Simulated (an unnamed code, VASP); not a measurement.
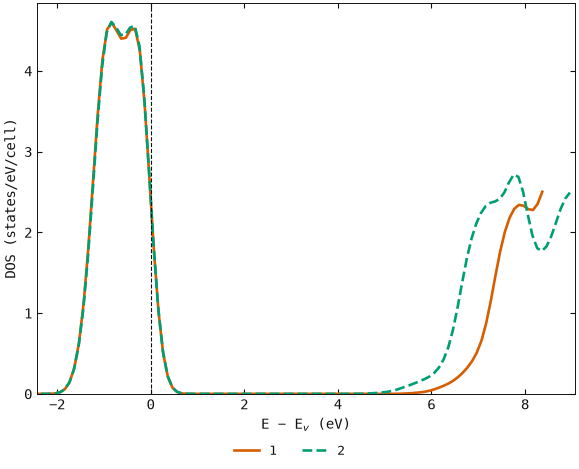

Total densities of states of CsCl-type RbCl, space group Pm-3m, 2 atoms in the cell (cubic a = 3.936 Å), by two methods on the same cell. The DOS curves are built from the levels of the k mesh with Gaussians 0.55 eV wide, which also blur the band edges; ripples of that width can come from the mesh. Each is counted from its own valence-band top.

Which curve is which? The methods: PBE (unnamed code), r2SCAN (VASP).

Answer. 1 is r2SCAN (VASP); 2 is PBE (unnamed code). r2SCAN (VASP) gives a gap of 5.75 eV and PBE (unnamed code) gives a gap of 4.97 eV.

Settings. r2SCAN (VASP): VASP PAW PBE potentials, release 64 (Rb_sv, Cl), no spin polarisation, no spin-orbit coupling, 7×7×7 k mesh, 520 eV cutoff, Fermi-Dirac smearing of 0.05 eV (VASP 6.6.1). PBE (unnamed code): unnamed-code PAW, no spin polarisation, no spin-orbit coupling, 7×7×7 k mesh, 420 eV cutoff, Fermi-Dirac smearing of 0.05 eV (unnamed code).

Gaps are the smallest over all k points computed. The two runs differ in program as well. LDA, GGA and most meta-GGA functionals understate gaps. The usual form of RbCl is rocksalt. r2SCAN (VASP): the PAW data sets were made with another functional.

Cost of the runs:

|  | unnamed code | VASP |
| --- | --- | --- |
| wall time | 1.6 s | not given |
| run on | 2 threads | 1 core |
| processor | Arm Neoverse V2 | Intel Xeon 6975P-C (Granite Rapids) |
| launch command | `dft run input.yaml --threads 2 --pin off --max-ram 5632MiB --backend cpu --events-out ev --progress --plain --runs-dir out` | `mpirun -np 1 vasp_std > vasp.out` |

Each time is that of a single run on a host shared with other jobs, which can slow it. A run may also have computed things that aren't shown. The unnamed code was a development build. These times show the scale of the cost.
